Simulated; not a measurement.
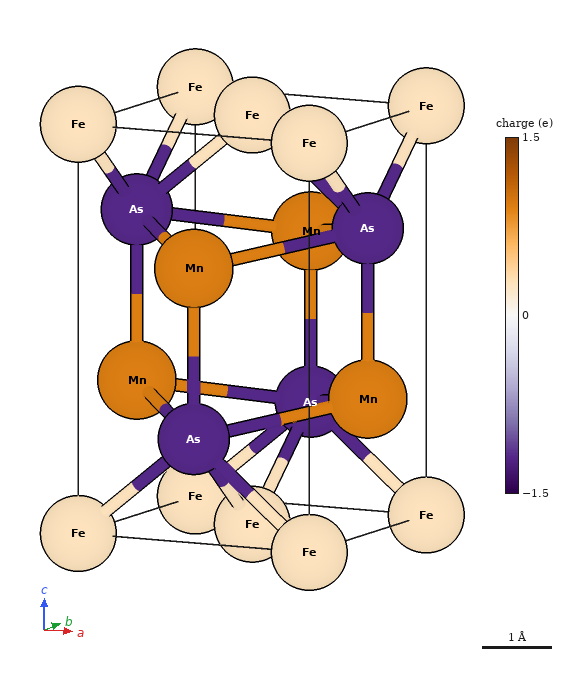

A ball-and-stick picture of a crystal structure, seen slightly off an axis. The edges of the simulation cell are marked. The atoms of this MnFeAs cell are coloured by their Bader charge.

Method used: unnamed code, DFT, PAW plane waves, HSE06. It ran with a 420 eV plane-wave basis, the zone sampled with 5×5×3 points, Fermi-Dirac smearing of 0.1 eV, collinear spins. The state is ferrimagnetic. The pressure of the cell is 11 GPa.

Describe the charge distribution among the elements.

Most positive: Mn; most negative: As. Charges: about Mn +0.9 e; Fe +0.3 e; As -1.2 e.

What is drawn is a structure as deposited in the Crystallography Open Database, scaled to 102.4 % of the listed volume; it hasn't been relaxed. It went into a calculation with the program.

At this level of theory the cell isn't at rest (compressed, at 11 GPa and force components up to 0.9 eV/Å), so its distances can differ from those at equilibrium, the more so the softer the solid, and its magnetic state may change on relaxation.

Timing: the run behind this (6 atoms in its input) took 3.8 min of wall time on 2 threads (processor not recorded). The program was a development build.
